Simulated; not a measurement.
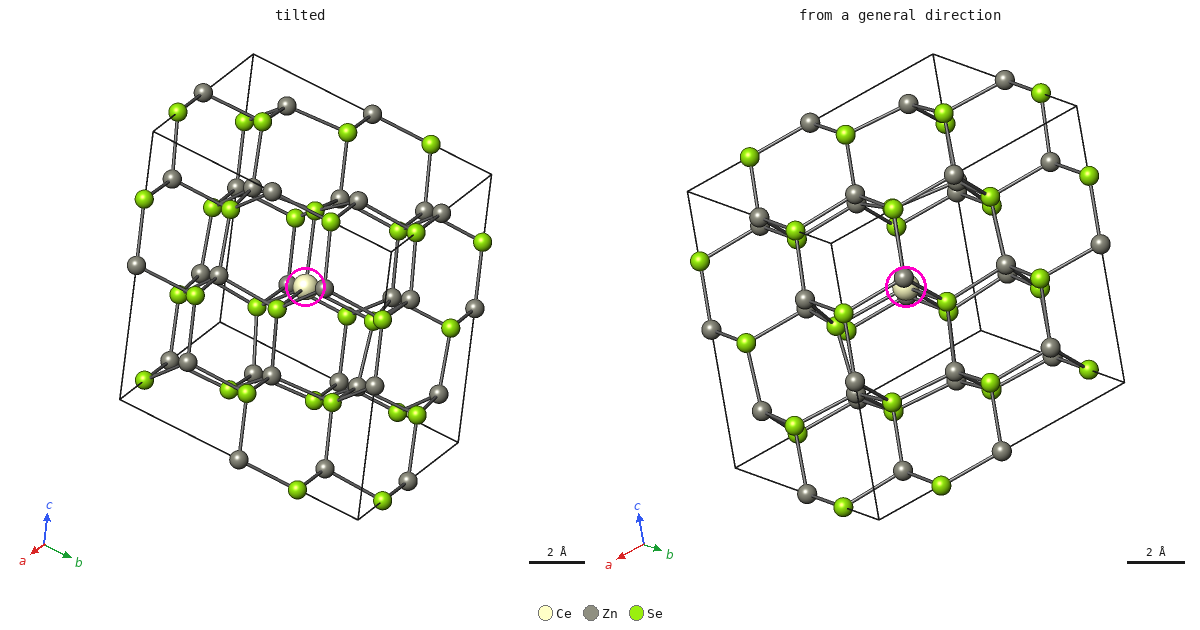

The figure gives a ball-and-stick picture of the atoms, viewed slightly off an axis and from a general direction. The wireframe shows the supercell. The host is ZnSe, in a cell of 32 sites, and the cell is neutral. A ring marks the defect's site.

Q: Name the defect and give its surroundings.

A: Cerium on a zinc site (a substitutional impurity). It is bonded to four Se in a tetrahedral arrangement at about 2.8 Å.

The atoms were relaxed in the host's cell with DFT PBE+U, scalar-relativistic, plane waves, PAW.

Cost: the PBE+U relaxation behind this (32 atoms in its input) needed 2 min on 8 threads of Arm Neoverse V1, with a peak memory of 4.1 GiB. The machine was shared with other jobs. The program was a development build.
